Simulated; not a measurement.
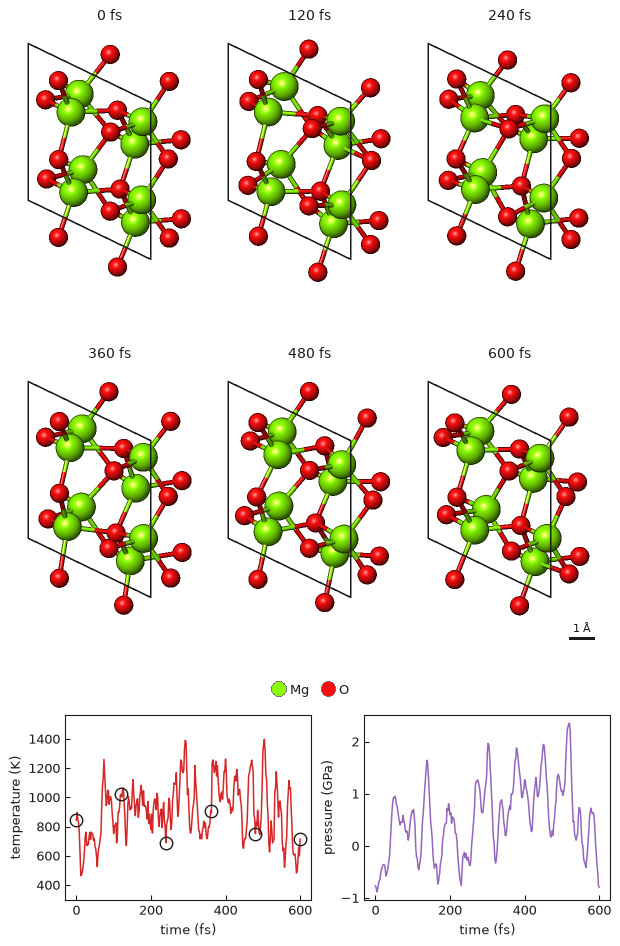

Molecular dynamics of a 16-atom cell of MgO, 600 fs long. It starts from the last geometry of an earlier run, with fresh velocities. Frames and the history of the run. The picture is a ball-and-stick view of the simulation cell, seen along the b axis. Bonds to atoms that aren't drawn are left out.

The calculation used DFT PBEsol, scalar-relativistic, plane waves, PAW. Settings: plane-wave cutoff 420 eV; k-point mesh 2 × 2 × 2; Fermi-Dirac smearing 0.0776 eV; volume 1.02 times that of the reference cell; Langevin thermostat (NVT); set temperature 900 K; time step 2 fs; friction 0.02 per fs.

Question: What happens in this trajectory?

Answer: The mean temperature in the second half is 921 K (standard deviation 204 K). The potential energy in the second half lies on average 91.4 meV per atom above the first frame. The mean pressure there is 0.8 GPa. Root-mean-square distances from the starting positions over the second half, with the common drift of all atoms taken out: Mg 0.22 Å, O 0.21 Å. That is small against the typical shortest distance between atoms in the first frame, about 1.9 Å: the atoms vibrate about their sites and the arrangement holds.

Run time: the PBEsol dynamics run behind this (16 atoms in its input) took 9.4 min of wall time on 4 threads of Intel Xeon at 2.7 GHz, with a peak memory of 0.61 GiB. Launch command: `dft run input.yaml --threads 4 --pin off --max-ram 9216MiB --backend cpu --events-out ev --progress --plain --runs-dir out`. The host was shared with other jobs. The program was a development build.
